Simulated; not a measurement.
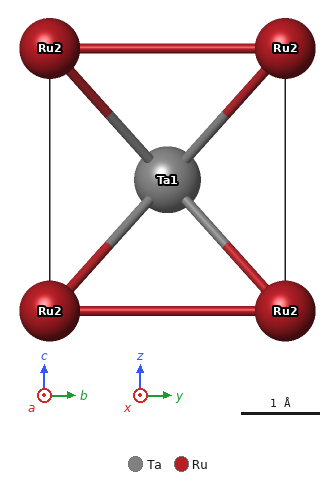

A crystal of TaRu (P4/mmm): the cell is strained in shear in the yz plane, with the atoms kept at their fractional coordinates. x, y and z are the Cartesian axes of the input. The picture shows the reference cell. Style: ball-and-stick. Shown: the cell of the calculation, along the a axis.

These are results of an electronic-structure code, DFT r2SCAN, scalar-relativistic, plane waves, PAW, not measurements. Settings: plane-wave cutoff 500 eV; k-point mesh 20 × 20 × 18; occupations gaussian; smearing width 0.15 eV; no spin polarisation. Energies (free energies at the smearing named) are counted from the relaxed crystal.

The input:
```yaml
crystal:
  lattice:
    - [3.0433954996, 0.0, 0.0]
    - [0.0, 3.0433954996, 0.0]
    - [0.0, 0.0, 3.3936028348]
  atoms:
    - { symbol: Ta, position: [0.5, 0.5, 0.5] }
    - { symbol: Ru, position: [0.0, 0.0, 0.0] }
basis:
  ecutwfc: 500
kpoints:
  mp_grid: { grid: [20, 20, 18] }
hamiltonian:
  xc: r2scan
scf:
  occupations: { method: gaussian, width: 0.15 }
output:
  forces: true
  stress: true
  eigenvalues: true
```

Run as
```bash
dft run input.yaml --threads 1 --pin off --max-ram 2560MiB --backend cpu --events-out ev --progress --plain --runs-dir out
```

**Predict the energy profile (the strain: −0.060, −0.030, 0.000, 0.015, 0.045).**

```
engineering shear strain  E − E(ref) (meV/atom)
                  −0.060                   12.6
                  −0.030                    3.1
                   0.000                    0.0
                   0.015                    0.8
                   0.045                    7.0
```

Of the computed points the lowest is at the strain 0.00, 0.0 meV/atom. The end points stand at 12.6 meV/atom (−0.06) and 7.0 meV/atom (0.045). The distortion takes the space group from P4/mmm to P2/m. At the strain −0.06 the cell of the drawing goes b 3.043 → 3.045 Å, c 3.394 → 3.395 Å, α 90.0° → 93.4°.

The computed profile:

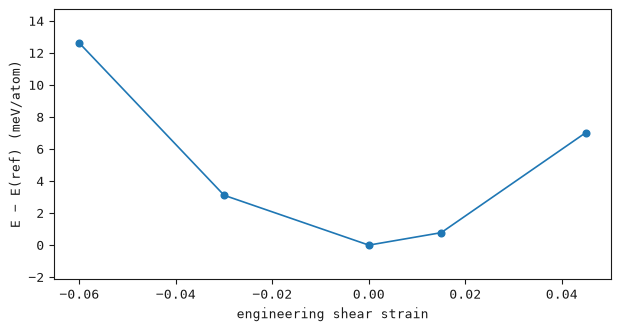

Timing: 5 of the runs behind this (r2SCAN single point; inputs of 2 atoms) took 98 s to 5 min of wall time each (median 5 min), on one thread of Arm Neoverse N1. The hosts were shared, and the program was a development build.
